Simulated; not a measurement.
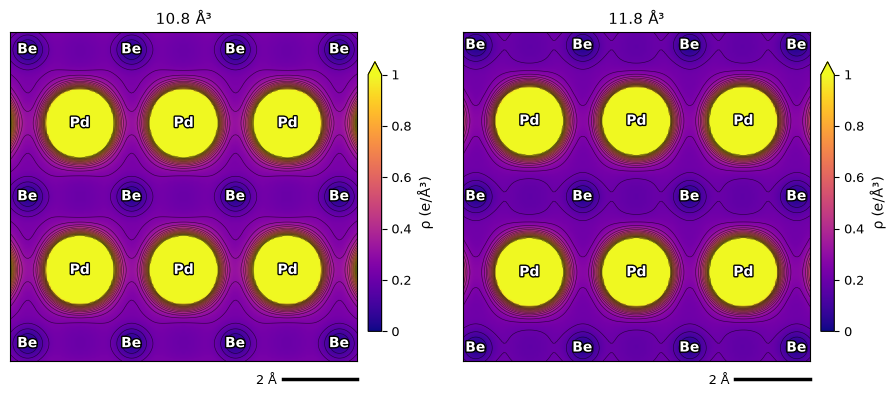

BePd. The valence electron density of cells scaled evenly to different volumes (given per atom above each panel), on the (101̄) plane of each (indices in the axes of the cell below), at one length scale and on one colour scale.

These are results of an electronic-structure code, DFT r2SCAN, scalar-relativistic, plane waves, PAW, not measurements.

In a PAW calculation such maps are meaningful between the atoms, not at the nuclei.

The largest cell:

```
Be Pd
1.0
     2.86719    0.00000    0.00000
     0.00000    2.86719    0.00000
     0.00000    0.00000    2.86719
Be Pd
1 1
Direct
  0.00000 0.00000 0.00000
  0.50000 0.50000 0.50000
```

| volume (Å³/atom) | Be–Pd contact in the plane (Å) | ρ at its midpoint (e/Å³) | pressure (GPa) | 
| --- | --- | --- | --- |
| 10.78 | 2.411 | 0.383 | 6.1 | 
| 11.12 | 2.435 | ? | ? | 
| 11.79 | 2.483 | 0.333 | −9.4 | 

Q: Estimate the missing row, and compare with the calculation.

A: Over the known rows ln ρ falls by 1.94 per Å of Be–Pd distance (the line through the two), which gives 0.366 e/Å³ at 2.435 Å; the calculation gives 0.365 e/Å³. For the pressure, a straight line in volume between the neighbouring rows gives 0.9 GPa; the calculation gives 0.0, lower because pressure rises ever faster on compression.

Wall-clock times with 2 atoms in the input: r2SCAN single point (2 runs), 6.1 s each; r2SCAN cell relaxation, 16 s. They ran on one thread of Arm Neoverse V2. Launch command: `dft run input.yaml --threads 1 --pin off --max-ram 2560MiB --backend cpu --events-out ev --progress --plain --runs-dir out`. This isn't a like-for-like benchmark. The hosts were shared, and the program was a development build.
